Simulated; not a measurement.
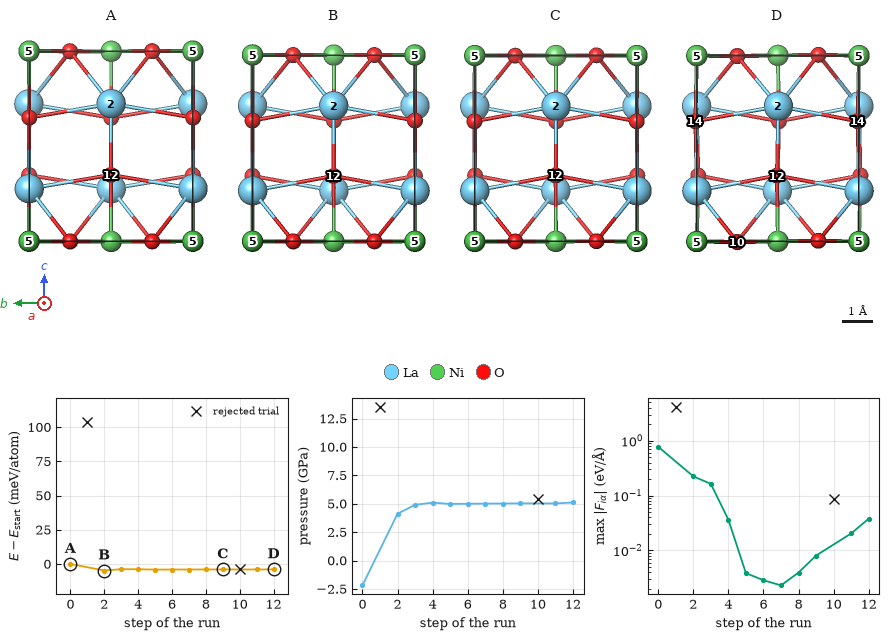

Frames of a relaxation of solid La₂NiO₄ (set up in I4/mmm), marked on the history of the run. A ball-and-stick model of the reduced cell, seen along the a axis. Lengths and directions refer to the drawn axes.

The start goes back to a measured structure.

Theory: DFT, PAW plane waves, PBE.

Input
```yaml
crystal:
  lattice:
    - [0.0, 0.0, 12.74594053]
    - [-3.88218027, 3.88218027, 0.0]
    - [1.94109014, 1.94109014, -6.37297026]
  atoms:
    - { symbol: La, position: [0.3618, 0.0, 0.0], spin: 0.0 }
    - { symbol: La, position: [0.8618, 0.5, 0.0], spin: 0.0 }
    - { symbol: La, position: [0.1382, 0.5, 0.0], spin: 0.0 }
    - { symbol: La, position: [0.6382, 0.0, 0.0], spin: 0.0 }
    - { symbol: Ni, position: [0.0, 0.0, 0.0], spin: 2.0 }
    - { symbol: Ni, position: [0.5, 0.5, 0.0], spin: -2.0 }
    - { symbol: O, position: [0.25, 0.25, 0.5], spin: 0.0 }
    - { symbol: O, position: [0.75, 0.75, 0.5], spin: 0.0 }
    - { symbol: O, position: [0.25, 0.75, 0.5], spin: 0.0 }
    - { symbol: O, position: [0.75, 0.25, 0.5], spin: 0.0 }
    - { symbol: O, position: [0.175, 0.0, 0.0], spin: 0.0 }
    - { symbol: O, position: [0.675, 0.5, 0.0], spin: 0.0 }
    - { symbol: O, position: [0.325, 0.5, 0.0], spin: 0.0 }
    - { symbol: O, position: [0.825, 0.0, 0.0], spin: 0.0 }
  symmetry: { detect: false, time_reversal: true }
kpoints:
  mp_grid: { grid: [4, 4, 8], shift: [0, 0, 0] }
magnetization:
  spin_polarized: true
scf:
  occupations: { method: gaussian, width: 0.0512 }
  lower_state_search: "off"
hamiltonian:
  pseudopotentials: { kind: paw }
  xc: pbe
basis:
  ecutwfc: 420
  fft_grid_basis: typed
relax:
  max_steps: 80
  cell: { p_target: 5.0 }
output:
  forces: true
  stress: true
  eigenvalues: true
  bader: true
  populations: true
  elf: true
  write_potential: true
  volumetric_format: npy
  dos:
    e_range: [-12, 8]
    de: 0.05
    projected: { site_lists: { La: [La], Ni: [Ni], O: [O] } }
  write_density: true
checkpoint:
  read: saved_state
```

Launched with:
```bash
dft run input.yaml --threads 2 --pin off --max-ram 4096MiB --backend cpu --events-out ev --progress --plain --runs-dir out
```

### What happens along the run?

The run was cut off at its time limit before the relaxation converged, so the last structure is only a point on the way. The energy falls by 3.9 meV per atom in 10 accepted moves (12 points after the start). With the target pressure of 5 GPa, the enthalpy E + pV changes by −21.6 meV per atom. Largest force component: 0.78 eV/Å at the start, 0.038 eV/Å at the end. The pressure goes from −2.19 to 5.11 GPa. The line search rejected the trial steps at points 1, 10 of the run, counted from 0. The atom that moves furthest relative to the cell is O11 (0.066 Å along [0 −3 2]). By element the largest moves are O 0.066 Å, La 0.039 Å, Ni 0.012 Å. The volume changes by −4.1 %, with a = b 5.490 → 5.437 Å (−1.0 %), c 6.939 → 6.798 Å (−2.0 %), β 113.3° → 113.6°. Among the contacts that change: La1–La4 3.533 → 3.393 Å, La2–La3 3.522 → 3.393 Å, La1–O10 2.634 → 2.548 Å, La2–O14 2.787 → 2.704 Å. Among the angles between lasting bonds that change: La3–O8–La4 95.3° → 98.0°, La1–O13–La3 99.6° → 102.1°, La1–O11–Ni5 179.7° → 177.3°. The space group stays P1 (No. 1). The program noted that the start was displaced slightly to test its symmetry. The run took 77 min on 2 threads of Arm Neoverse V1, on a shared host, peak memory 1.6 GiB. From step 0 to 2: La atoms move most (0.04 Å), volume −3.7 %, energy −4.8 meV per atom. From step 2 to 9: O11 moves most (0.02 Å), volume −0.4 %, energy +0.8 meV per atom. From step 9 to 12: O11 moves most (0.04 Å), energy +0.0 meV per atom.

```
step  E − E(0), meV/atom  largest force component, eV/Å  pressure, GPa  volume, Å³/atom      note
   0                0.00                         0.7772          -2.19           13.721          
   1              104.07                         4.1782          13.54           12.765  rejected
   2               -4.77                         0.2240           4.12           13.217          
   3               -3.82                         0.1633           4.90           13.165          
   4               -3.84                         0.0363           5.10           13.155          
   5               -4.11                         0.0038           4.98           13.165          
   6               -4.06                         0.0029           5.00           13.163          
   7               -4.04                         0.0023           5.01           13.162          
   8               -4.01                         0.0039           5.02           13.161          
   9               -3.99                         0.0080           5.03           13.160          
  10               -3.50                         0.0853           5.44           13.146  rejected
  11               -4.03                         0.0203           5.03           13.161          
  12               -3.95                         0.0378           5.11           13.157
```
